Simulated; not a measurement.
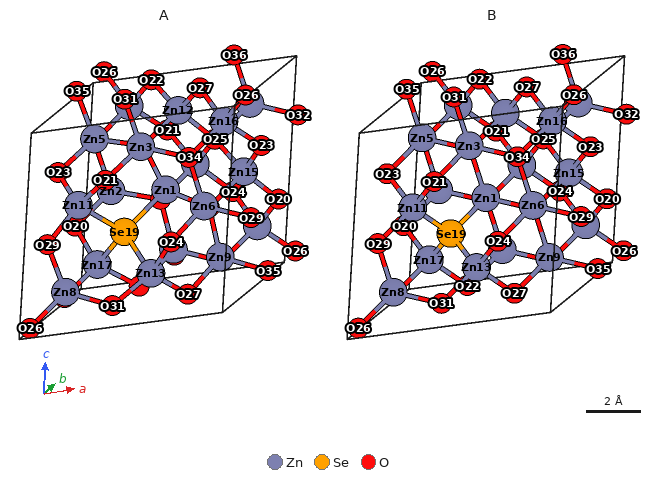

Two geometries of a defect cell of composition Zn18SeO17, drawn at one scale. One is the start of a relaxation, the other its converged end. The picture is a ball-and-stick view of the cell of the calculation (origin shifted), seen slightly off an axis.

Theory: DFT PBE, scalar-relativistic, plane waves, PAW. Set-up: plane-wave cutoff 420 eV; k-point mesh 2 × 2 × 2; occupations gaussian; smearing width 0.02 eV; mesh shifted by (0.5, 0.5, 0.5); no spin polarisation; atoms relaxed in a fixed cell; force threshold 0.03 eV/Å; at most 40 steps.

Q: Which geometry has the lower energy?

A: Structure A is the relaxed one. A Zn atom moves most: 0.44 Å along [1 1 1]. By element the largest moves are Zn 0.44 Å, O 0.14 Å, Se 0.09 Å. The cell stays as it was. Near-neighbour distances that change, for instance: Se–Zn 2.007 → 2.358 Å, Se–Zn 1.999 → 2.331 Å, O–Zn 2.007 → 1.966 Å, O–Zn 2.007 → 2.030 Å. Bond angles that change, for instance: Zn–O–Zn 108.7° → 98.8°, Se–Zn–O 108.7° → 99.2°, Se–Zn–O 110.3° → 101.4°. After 5 accepted moves (6 points after the start) the energy has fallen by 3.616 eV per cell of the calculation. The largest force component goes from 6.4 to 0.019 eV/Å. The line search rejected the trial step at point 3 of the run, counted from 0.

Limits of the set-up: the periodic images lie only 7.8 Å apart, so the values are limited by the cell's size.

The PBE relaxation behind this (36 atoms in its input) needed 46 s (wall time) on 8 threads of Arm Neoverse V1, with a peak memory of 1.3 GiB. Launch command: `dft run input.yaml --threads 8 --pin off --max-ram 16384MiB --backend cpu --events-out ev --progress --plain --runs-dir out`. The host was shared, so the time is rough. The program was a development build.
